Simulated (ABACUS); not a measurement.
## Sb₂Au: 7 runs along one coordinate

System: Sb₂Au (3 atoms in the cell).
Method: Kohn-Sham DFT of a periodic cell, PBE, PseudoDojo NC SR 0.4.1 PBE standard, no spin polarisation (ABACUS 3.10.1).

The 7 runs differ only in the geometry, by an even scaling of the cell at fixed fractional positions. The structure derives from an entry of the Crystallography Open Database.

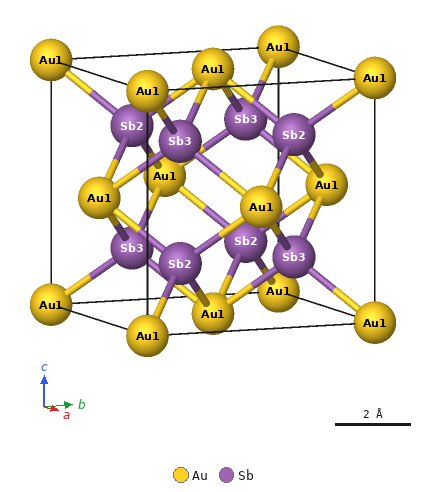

Figure 1. The structure of run 4 (ball-and-stick view of the cell 4 times as large as that of the calculation, set on its symmetry axes, seen slightly off an axis; atoms are numbered from 1 in the order of the input).

**The input of run 4**
```
INPUT_PARAMETERS
suffix              Sb2Au
calculation         scf
basis_type          pw
pseudo_dir          ./
symmetry            1
dft_functional      pbe
ecutwfc             81
pseudo_rcut         10
nspin               1
nbands              30
ks_solver           dav
smearing_method     fd
smearing_sigma      0.00367493
scf_thr             1e-08
scf_nmax            100
mixing_type         broyden
mixing_beta         0.7
cal_force           1
cal_stress          1
kpar                4
```

**File STRU of run 4**
```
ATOMIC_SPECIES
Au 196.9666 Au.upf
Sb 121.7600 Sb.upf

LATTICE_CONSTANT
1.8897261246

LATTICE_VECTORS
0.0000000000 3.3280000000 3.3280000000
3.3280000000 0.0000000000 3.3280000000
3.3280000000 3.3280000000 0.0000000000

ATOMIC_POSITIONS
Direct

Au
0.0
1
0.0000000000 0.0000000000 0.0000000000 1 1 1

Sb
0.0
2
0.7500000000 0.7500000000 0.7500000000 1 1 1
0.2500000000 0.2500000000 0.2500000000 1 1 1
```

**File KPT of run 4**
```
K_POINTS
0
Gamma
7 7 7 0 0 0
```

Command:
```bash
OMP_NUM_THREADS=1 mpirun -np 4 abacus > log
```

Run 6 differs from it as follows:
```diff
-0.0000000000 3.3280000000 3.3280000000
-3.3280000000 0.0000000000 3.3280000000
-3.3280000000 3.3280000000 0.0000000000
+0.0000000000 3.3717944959 3.3717944959
+3.3717944959 0.0000000000 3.3717944959
+3.3717944959 3.3717944959 0.0000000000
```

**Results, with one run withheld**

| run | volume per atom (Å³) | free energy per atom, from the lowest run given (meV) | pressure (GPa) |
| --- | --- | --- | --- |
| 1 | 23.099 | 178.67 | 17.47 |
| 2 | 23.590 | 129.63 | 14.44 |
| 3 | 24.082 | 89.41 | 11.72 |
| 4 | 24.573 | 57.11 | 9.28 |
| 5 | 25.064 | 31.92 | 7.09 |
| 6 | 25.556 | ? | ? |
| 7 | 26.047 | 0.00 | 3.36 |

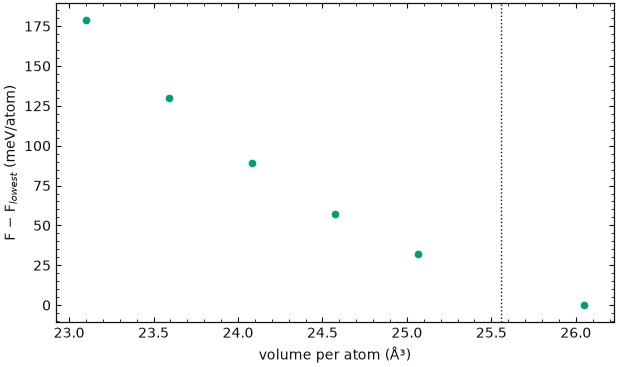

Figure 2. Free energy per atom of the runs given; the dotted line marks run 6.

Fit the runs given and predict run 6.

A cubic polynomial in V^(−2/3) (the Birch–Murnaghan form), fitted to the 6 runs given, misses them by at most 0.02 meV per atom. With x = V^(−2/3) − 0.11894 Å⁻², it reads F = 69.001 + 19704 x + 1.2423e+06 x² + 4.2939e+06 x³ (meV per atom). At run 6 it gives 13.08 meV per atom, and the run itself gives 13.10. The slope of the fit gives a pressure −dF/dV of 5.17 GPa there, and the run prints 5.12 GPa. The fit has no minimum inside this range.

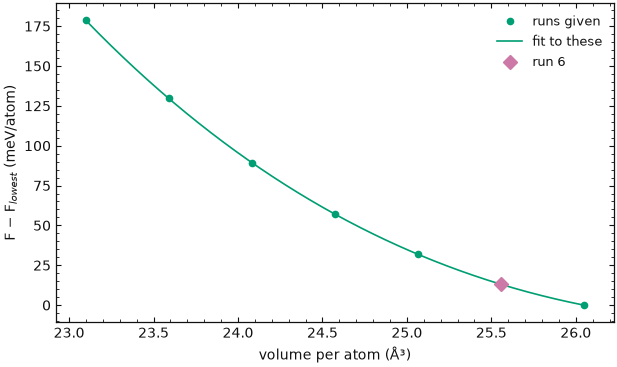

Figure 3. The fit and the withheld run.

**Some lines of the output (run 6)**
```
[...]
 E_Fermi        0.9966290642         13.5598340649
 E_Fermi        0.9677267465         13.1665978595
 E_Fermi        0.9792504047         13.3233852732
 E_Fermi        0.9802368912         13.3368071097
 E_Fermi        0.9798411136         13.3314222791
 E_Fermi        0.9800887850         13.3347920223
 E_Fermi        0.9800880883         13.3347825430
 E_Fermi        0.9800823134         13.3347039714
 E_KS(sigma->0) -660.1989921221      -8982.4681067178
 E_Fermi        0.9800894033         13.3348004340
 final etot is -8982.4749758 eV
 EFERMI = 13.334800434 eV
 TOTAL-PRESSURE: 51.197938 KBAR
 !FINAL_ETOT_IS -8982.4749757944264275 eV
```

Notes: Spin–orbit coupling is left out, which matters for Au.

Cost: 7 timed runs behind this (PBE equation of state; inputs of 3 atoms) took 23 to 32 s of wall time each (median 30 s), on 4 MPI ranks of Intel Xeon Platinum 8259CL (Skylake/Cascade Lake). The hosts were shared, so the times are rough.
